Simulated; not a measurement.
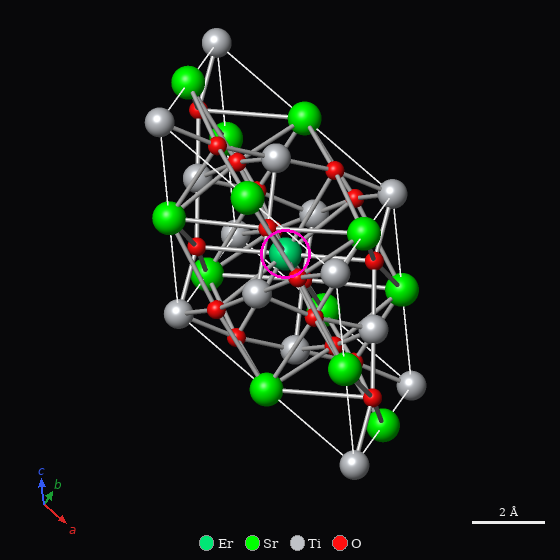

This ball-and-stick model is shown slightly off an axis. Lines trace the edges of the supercell. The host is SrTiO3, in a cell of 20 sites, and the cell is neutral. A ring marks the defect's site.

What imperfection does the supercell contain?

Answer. Erbium on a strontium site (a substitutional impurity). It is bonded to twelve O in a distorted cuboctahedral arrangement at about 2.5 to 2.9 Å.

The atoms were relaxed in the host's cell with the program, DFT PBE+U, scalar-relativistic, plane waves, PAW.

The PBE+U relaxation behind this (20 atoms in its input) took 98 s (wall time) on 8 threads of Intel Xeon 6975P-C (Granite Rapids), with a peak memory of 1.7 GiB. The machine was shared, so the time is rough. The program was a development build.
